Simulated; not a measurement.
Input

```
crystal:
  lattice:
    - [0.0, 2.2682668145, 2.2682668145]
    - [2.2682668145, 0.0, 2.2682668145]
    - [2.2682668145, 2.2682668145, 0.0]
  atoms:
    - { symbol: B, position: [-0.0165324466, 0.0165324466, 0.0165324466] }
    - { symbol: P, position: [0.7557699077, 0.7442300923, 0.7442300923] }
basis:
  ecutwfc: 500
kpoints:
  mp_grid: { grid: [10, 10, 10] }
hamiltonian:
  xc: r2scan
scf:
  occupations: { method: gaussian, width: 0.05 }
output:
  forces: true
  stress: true
  eigenvalues: true
  write_density: true
  write_potential: true
  elf: true
  volumetric_format: npy
```

Run with:

```sh
dft run input.yaml --threads 2 --pin off --max-ram 5120MiB --backend cpu --events-out ev --progress --plain --runs-dir out
```

Below, planes, directions and counts refer to the conventional cell (a = 3.21 Å, b = 3.21 Å, c = 4.54 Å, α = 90.00°, β = 90.00°, γ = 90.00°).

Space group Imm2; not relaxed (largest force 2.0 eV/Å).

The calculation used DFT r2SCAN, scalar-relativistic, plane waves, PAW.

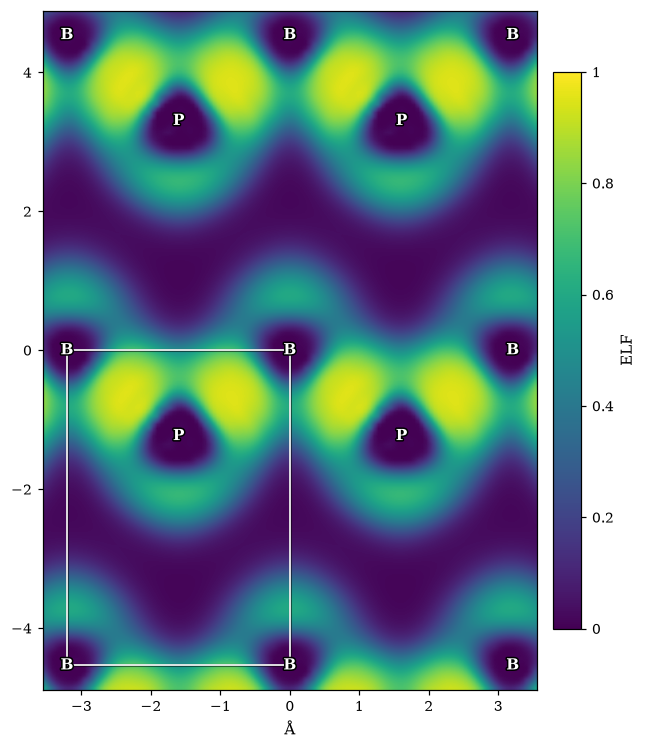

BP. ELF on the (010) plane of the conventional cell.

In a PAW calculation such maps are meaningful between the atoms, not at the nuclei.

Describe what can be read from this map.

Answer.
- Atoms in the plane: B and P.
- B–P (2.02 Å): the ELF peaks at about 0.95 between the atoms: a covalent bond.

Does the calculation give a band gap?

Answer. It is gapped, with a Kohn–Sham gap of 0.49 eV on the k-point mesh, an upper bound to the gap of this method.

Cost: the r2SCAN single point behind this (2 atoms in its input) took 4.8 s of wall time on 2 threads of Arm Neoverse V2, with a peak memory of 0.4 GiB. The host was shared, so the time is rough. The program was a development build.
